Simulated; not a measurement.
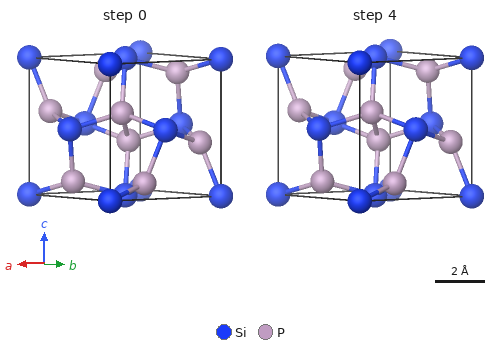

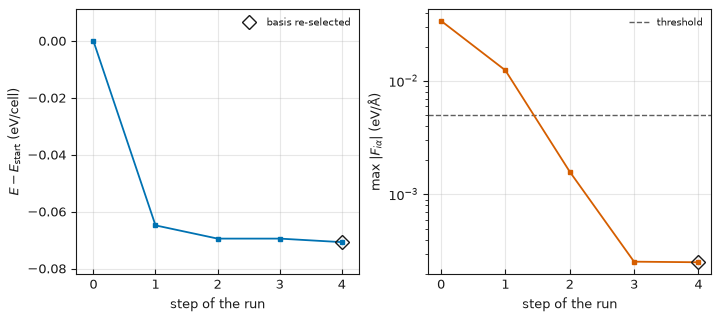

First and last geometry of a relaxation of solid SiP₂ (built on the measured structure type), with the history of the run. Style: ball-and-stick. Shown: the cell of the calculation, from a free direction.

The calculation used DFT, PBE, plane waves, PAW. (plane-wave cutoff 420 eV; k-point mesh 4 × 4 × 4; occupations fermi dirac; smearing width 0.02 eV; no spin polarisation; cell and atoms relaxed; force threshold 0.005 eV/Å)

What do the curves and the structures tell?

It converged. After 3 accepted moves (4 points after the start) the energy has fallen by 70.7 meV per cell of the calculation. The largest force component goes from 0.034 to 0.00025 eV/Å. Pressure: 3.92 GPa at the start and 0.01 GPa at the end. At 1 point the geometry stayed and the basis and grid were re-selected for the new cell (energy shift of 1.2 meV per cell of the calculation at most each time). The largest moves relative to the cell, 0.004 Å, are those of P atoms. Si stays in place. The volume changes by +3.3 %, with a = b = c 5.681 → 5.742 Å (+1.1 %). Some distances before and after: P–Si 2.386 → 2.413 Å, P–P 2.156 → 2.171 Å. The space group stays Pa-3 (No. 205). The run took 5.3 s on 4 threads of Arm Neoverse V2, on a shared host, peak memory 0.55 GiB.
